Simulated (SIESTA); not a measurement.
**Energy of AlNi₃ along an even scaling of the cell**

System: AlNi₃ (Fm-3m, 4 atoms in the cell).
Method: Kohn-Sham DFT of a periodic cell, PBEsol, PseudoDojo 0.4 standard, converted to PSML, spin-polarised (SIESTA 5.4.2).

The 6 runs differ only in the geometry, by an even scaling of the cell at fixed fractional positions. The structure derives from a Materials Project entry.

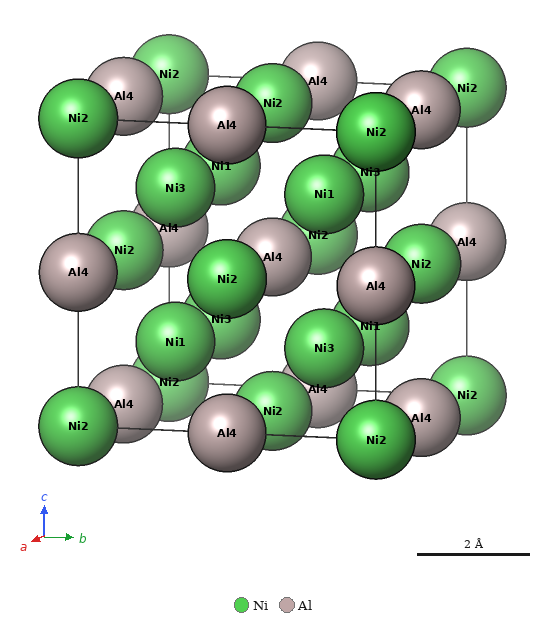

Figure 1. The structure of run 4 (spheres-only view of the cell 4 times as large as that of the calculation, set on its symmetry axes, seen slightly off an axis; atoms are numbered from 1 in the order of the input). An atom can appear more than once, as a periodic image.

## Input of run 4
```
SystemName                      AlNi3
SystemLabel                     AlNi3
NumberOfSpecies                 2
NumberOfAtoms                   4
%block ChemicalSpeciesLabel
  1  28 Ni
  2  13 Al
%endblock ChemicalSpeciesLabel

LatticeConstant                 1.0 Ang
%block LatticeVectors
     0.0000000000     2.8018887551     2.8018887551
     2.8018887551     0.0000000000     2.8018887551
     2.8018887551     2.8018887551     0.0000000000
%endblock LatticeVectors
AtomicCoordinatesFormat         Fractional
%block AtomicCoordinatesAndAtomicSpecies
     0.7500000000     0.7500000000     0.7500000000  1  Ni
     0.0000000000     0.0000000000     0.0000000000  1  Ni
     0.2500000000     0.2500000000     0.2500000000  1  Ni
     0.5000000000     0.5000000000     0.5000000000  2  Al
%endblock AtomicCoordinatesAndAtomicSpecies

%block kgrid.MonkhorstPack
    8   0   0  0.0
    0   8   0  0.0
    0   0   8  0.0
%endblock kgrid.MonkhorstPack
XC.Functional                   GGA
XC.Authors                      PBEsol
PAO.BasisSize                   DZP
PAO.EnergyShift                 0.003 Ry
Mesh.Cutoff                     800 Ry
Spin                            polarized
%block DM.InitSpin
    1   1.000
    2   1.000
    3   1.000
    4   0.000
%endblock DM.InitSpin
OccupationFunction              FD
ElectronicTemperature           0.05 eV
MaxSCFIterations                200
SCF.MustConverge                false
SCF.Mixer.Method                Pulay
SCF.Mixer.Weight                0.1
SCF.Mixer.History               10
SCF.DM.Tolerance                5.0e-05
SCF.H.Tolerance                 1.0e-03 eV
WriteForces                     true
Charge.Mulliken                 end
%block PAO.Basis
  Ni 5
  n=3 0 2
    2.437 0.000
  n=4 0 2
    7.067 0.000
  n=3 1 2
    2.721 0.000
  n=4 1 1
    7.067
  n=3 2 2
    4.466 0.000
%endblock PAO.Basis
```

Command:
```bash
siesta < AlNi3.fdf > AlNi3.out 2>&1
```

Lattice vectors (Å) and fractional positions of run 4:
```
   0.000000    2.801889    2.801889
   2.801889    0.000000    2.801889
   2.801889    2.801889    0.000000
Ni  0.750000  0.750000  0.750000
Ni  0.000000  0.000000  0.000000
Ni  0.250000  0.250000  0.250000
Al  0.500000  0.500000  0.500000
```

Run 3 differs from it as follows:
```diff
-     0.0000000000     2.8018887551     2.8018887551
-     2.8018887551     0.0000000000     2.8018887551
-     2.8018887551     2.8018887551     0.0000000000
+     0.0000000000     2.7830835660     2.7830835660
+     2.7830835660     0.0000000000     2.7830835660
+     2.7830835660     2.7830835660     0.0000000000
```

## Results, with one run withheld

| run | volume per atom (Å³) | free energy per atom, from the lowest run given (meV) | pressure (GPa) |
| --- | --- | --- | --- |
| 1 | 10.338 | 28.63 | 14.43 |
| 2 | 10.558 | 12.55 | 9.56 |
| 3 | 10.778 | ? | ? |
| 4 | 10.998 | 0.00 | 0.09 |
| 5 | 11.218 | 2.56 | −3.61 |
| 6 | 11.438 | 9.73 | −6.82 |

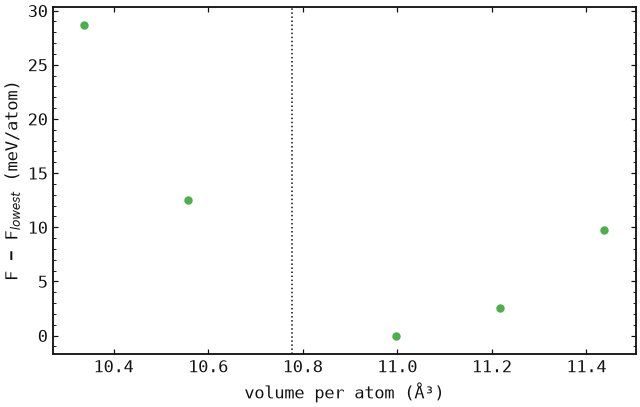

Figure 2. Free energy per atom of the runs given; the dotted line marks run 3.

Estimate the energy of run 3 from the others.

A cubic polynomial in V^(−2/3) (the Birch–Murnaghan form), fitted to the 5 runs given, misses them by at most 0.10 meV per atom. With x = V^(−2/3) − 0.20345 Å⁻², it reads F = 0.81093 + 1047.2 x + 3.7908e+05 x² + 4.5748e+05 x³ (meV per atom). At run 3 it gives 3.23 meV per atom, and the run itself gives 2.92. The slope of the fit gives a pressure −dF/dV of 4.44 GPa there, and the run prints 4.39 GPa. The two needn't agree exactly: the fit is approximate, and the printed stress carries an error of its own. The fit has its minimum at 11.009 Å³ per atom, where V d²F/dV² gives 199 GPa: the bulk modulus at this level, since symmetry fixes the shape and the positions.

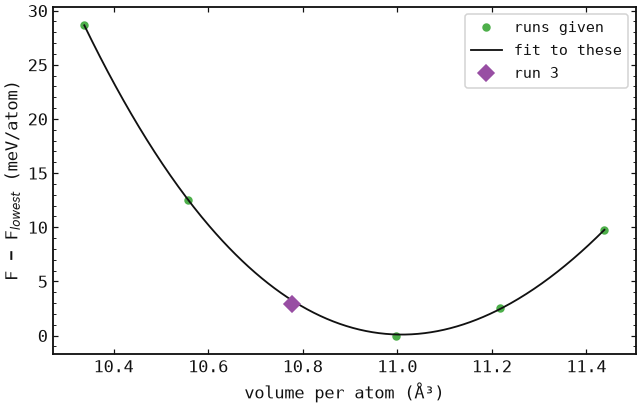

Figure 3. The fit and the withheld run.

## Some lines of the output (run 3)
```
[...]
outcell: Cell volume (Ang**3)        :     43.1130
stepf: Fermi-Dirac step function
siesta: Etot    =    -13741.950442
siesta: FreeEng =    -13742.001573
        iscf     Eharris(eV)        E_KS(eV)     FreeEng(eV)     dDmax    Ef(eV) dHmax(eV)
siesta: E_KS(eV) =           -13749.4421
siesta: E_KS - E_eggbox =    -13749.4421
siesta: Etot    =    -13749.442060
siesta: FreeEng =    -13749.461180
siesta:         Fermi =      -6.096163
siesta: Cell volume =         43.113049 Ang**3
    Orbital volume contribution        =           4.053636 eV
```

Notes: Points of doubt noted for this run: mulliken charges of long orbitals. With a small basis of atomic orbitals these values can differ much from converged plane-wave results.

Run times: 6 timed runs behind this (PBEsol single point; inputs of 4 atoms) took 4.6 to 5.5 min of wall time each (median 5.1 min), on one thread of Intel Xeon 6975P-C (Granite Rapids). Launch command of the longest: `siesta AlNi3.fdf > AlNi3.out 2>&1`. The hosts were shared, so the times are rough.
